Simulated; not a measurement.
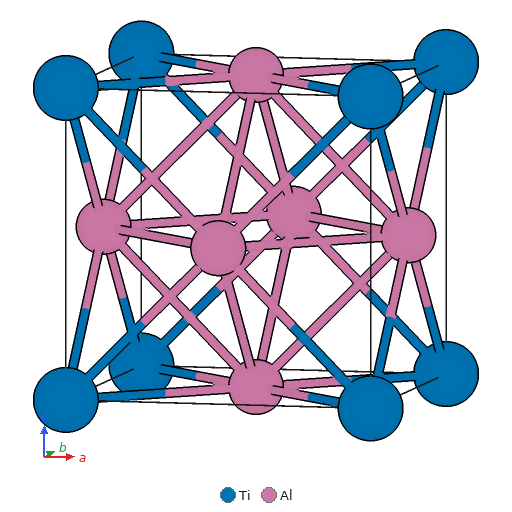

System: TiAl₃, space group Pm-3m (No. 221). The picture shows the cell.

Starting cell:
```yaml
crystal:
  lattice:
    - [3.94834, 0.00000, 0.00000]
    - [0.00000, 3.94834, 0.00000]
    - [0.00000, 0.00000, 3.94834]
  atoms:
    - { symbol: Ti, position: [0.00000, 0.00000, 0.00000] }
    - { symbol: Al, position: [0.50000, 0.50000, 0.00000] }
    - { symbol: Al, position: [0.50000, 0.00000, 0.50000] }
    - { symbol: Al, position: [0.00000, 0.50000, 0.50000] }
```

Calculation: one atom of a crystal moved along a line, all else fixed, by plane-wave density functional theory with PAW datasets, free energies less that of the undisturbed cell, pressure positive in compression; scalar-relativistic. Level: PBEsol, no spin polarisation.

- wave cutoff: 420 eV
- k mesh: 12×12×12
- occupations: Gaussian
- smearing width: 0.15 eV
- k shift: (0, 0, 0) (mesh steps)
- start: relaxed
- moved atom: 1
- direction: (−1, 0, 0) (Cartesian unit vector)

The points at displacement −0.48, −0.24, 0.12, 0.36 and 0.6 follow from computed ones by symmetry.

What does the calculation give for the energy change, force along the direction (sum over moved atoms) and pressure against displacement? The displacement runs from −0.6 Å to 0.6 Å.

The energy rises on both sides of the starting structure, which is therefore the lowest of these points. The energy change is 1.73 eV/cell at displacement −0.60 Å and 1.73 eV/cell at 0.60 Å; the lowest computed point is at displacement 0.00 Å (0.00 eV/cell). The force along the direction (sum over moved atoms) falls from 6.0 eV/Å at displacement −0.60 Å to −6.0 eV/Å at 0.60 Å, and changes sign near 0.00 Å. The pressure goes from 11.2 GPa at displacement −0.60 Å to 11.2 GPa at 0.60 Å, not monotonically, with a low of 0.0 GPa at 0.00 Å.

| displacement (Å) | energy change (eV/cell) | force along the direction (sum over moved atoms) (eV/Å) | pressure (GPa) |
| --- | --- | --- | --- |
| −0.60 | 1.73 | 6.0 | 11.2 |
| −0.48 | 1.09 | 4.7 | 7.4 |
| −0.36 | 0.61 | 3.4 | 4.3 |
| −0.24 | 0.27 | 2.2 | 1.9 |
| −0.12 | 0.07 | 1.1 | 0.5 |
| 0.00 | 0.00 | 0.0 | 0.0 |
| 0.12 | 0.07 | −1.1 | 0.5 |
| 0.18 | 0.15 | −1.7 | 1.1 |
| 0.24 | 0.27 | −2.2 | 1.9 |
| 0.30 | 0.42 | −2.8 | 3.0 |
| 0.36 | 0.61 | −3.4 | 4.3 |
| 0.42 | 0.83 | −4.0 | 5.7 |
| 0.48 | 1.09 | −4.7 | 7.4 |
| 0.54 | 1.39 | −5.3 | 9.2 |
| 0.60 | 1.73 | −6.0 | 11.2 |

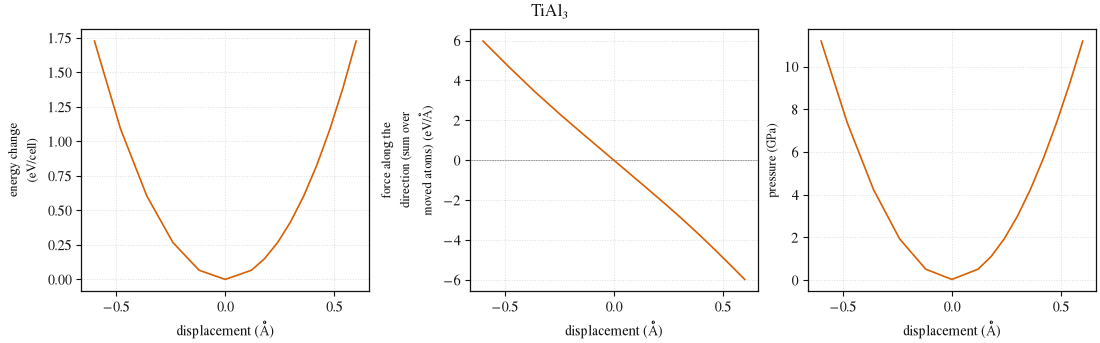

Time and hardware: 10 of the runs behind this (PBEsol single point; inputs of 4 atoms) took 2.2 to 10 s of wall time each (median 7.9 s), on one thread of Intel Xeon 6975P-C (Granite Rapids). Launch command: `dft run input.yaml --threads 1 --pin off --max-ram 2560MiB --backend cpu --events-out ev --progress --plain --runs-dir out`. The hosts were shared, and the program was a development build.
